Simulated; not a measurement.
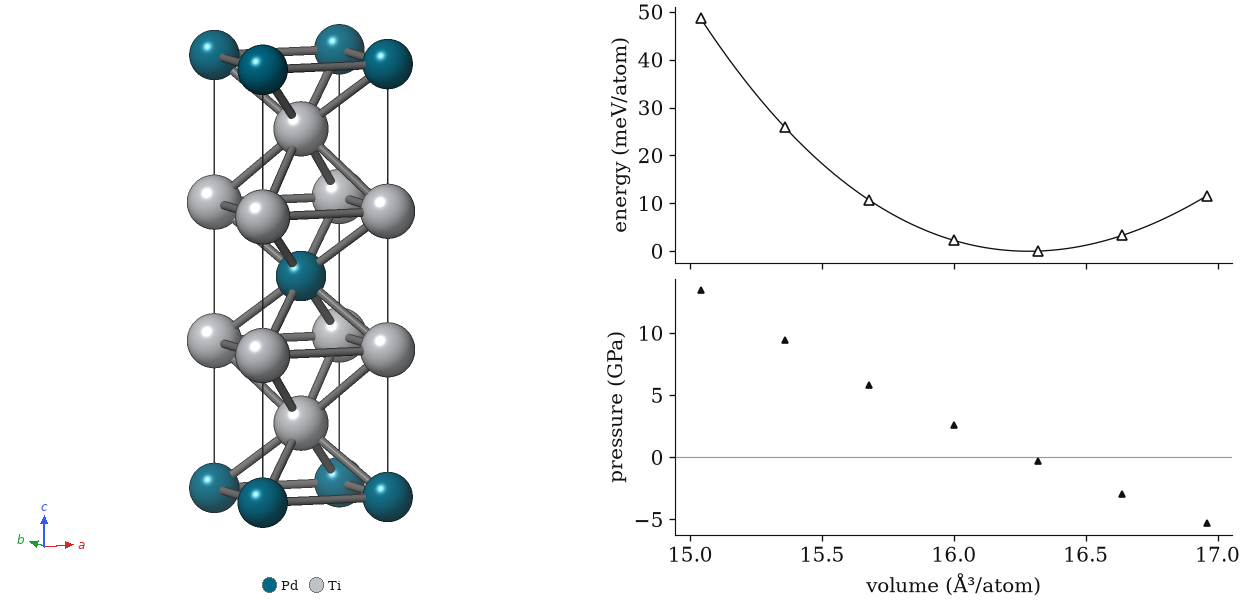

Plotted: energy and pressure against volume for Ti₂Pd, space group I4/mmm (No. 139). The conventional cell is drawn beside the plot.

Cell as given: a = 5.481 Å, b = 5.481 Å, c = 5.481 Å, α = 147.26°, β = 147.26°, γ = 46.98°; 3 atoms.

Calculation: plane-wave DFT, no spin polarisation; energies at scaled volumes of the given cell, shape and fractions fixed, counted from the fit's minimum, third-order Birch-Murnaghan fit. Level: PBE.

k mesh 12×12×12; occupations Fermi–Dirac; smearing width 0.05 eV; potentials built-in PAW; wave cutoff 420 eV; density cutoff 1680 eV.

### Give the fitted equation-of-state parameters.

A third-order Birch–Murnaghan fit gives V0 = 16.28 Å³/atom, B0 = 142 GPa and B′ = 4.3.

### What does the pressure do across the range?

It falls from 13.44 GPa at volume 15.04 Å³/atom to −5.30 GPa at 16.96 Å³/atom, and changes sign near 16.29 Å³/atom.

Limits of the calculation: the atomic fractions, and in a volume scan the shape, are frozen while scaling, which makes layered, chain and framework solids too stiff.

A run of the PBE equation of state behind this (3 atoms in its input) took 44 s of wall time on one thread of Intel Xeon at 2.3 GHz. The host was shared, and the program was a development build.
